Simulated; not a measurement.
Structure data:

```yaml
crystal:
  lattice:
    - [4.70392, 0.00000, 0.00000]
    - [0.00000, 4.70392, 0.00000]
    - [0.00000, 0.00000, 6.12016]
  atoms:
    - { symbol: Bi, position: [0.00000, 0.00000, 0.00000] }
    - { symbol: Te, position: [0.00000, 0.00000, 0.50000] }
    - { symbol: Bi, position: [0.50000, 0.50000, 0.50000] }
    - { symbol: Te, position: [0.50000, 0.50000, 0.00000] }
```

> What does this file describe?

Formula: BiTe. The structure has I4/mmm (No. 139) symmetry and a body-centred tetragonal lattice. Atoms per cell: 4 (2 Bi, 2 Te). The polyhedra are BiTe6 octahedra; they share corners and edges. Each Bi atom is coordinated by six Te in a distorted octahedral arrangement at 3.06 to 3.33 Å. The neighbours of Te are six Bi in a distorted octahedral arrangement at 3.06 to 3.33 Å. The bonds build a three-dimensional framework.

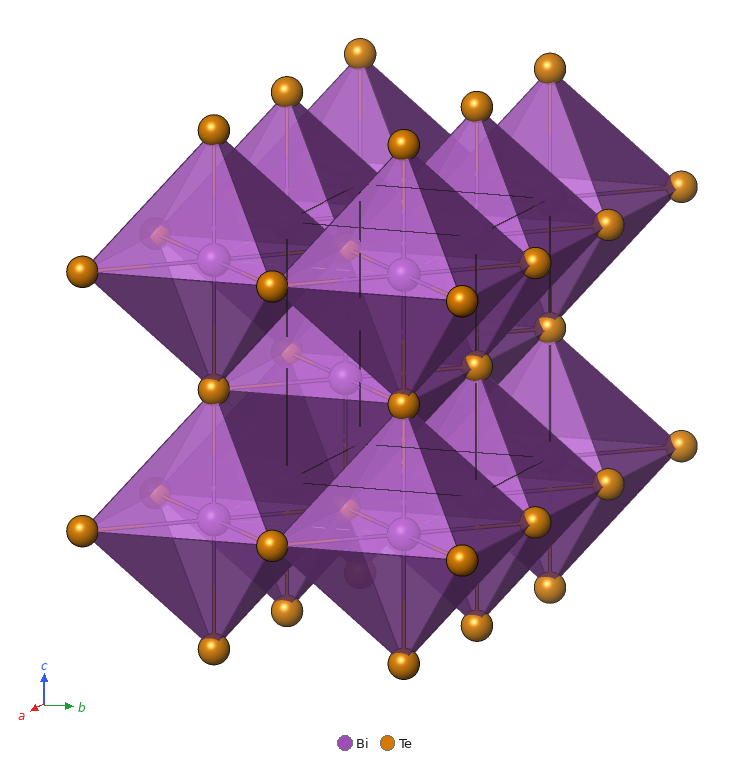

Polyhedral drawing of the structure, looking slightly off an axis. One conventional unit cell is drawn solid; the view covers 2×1×1 cells. Some atoms of the next cells are drawn as well.

Provenance: a structure as deposited in the Crystallography Open Database. The cell was then strained or its atoms displaced on purpose. It was run through an electronic-structure code as a DFT input.

The r2SCAN single point behind this (2 atoms in its input) needed 54 s (wall time) on one thread of Arm Neoverse V1, with a peak memory of 0.78 GiB. The command was `dft run input.yaml --threads 1 --pin off --max-ram 2560MiB --backend cpu --events-out ev --progress --plain --runs-dir out`. The host was shared, and the program was a development build.
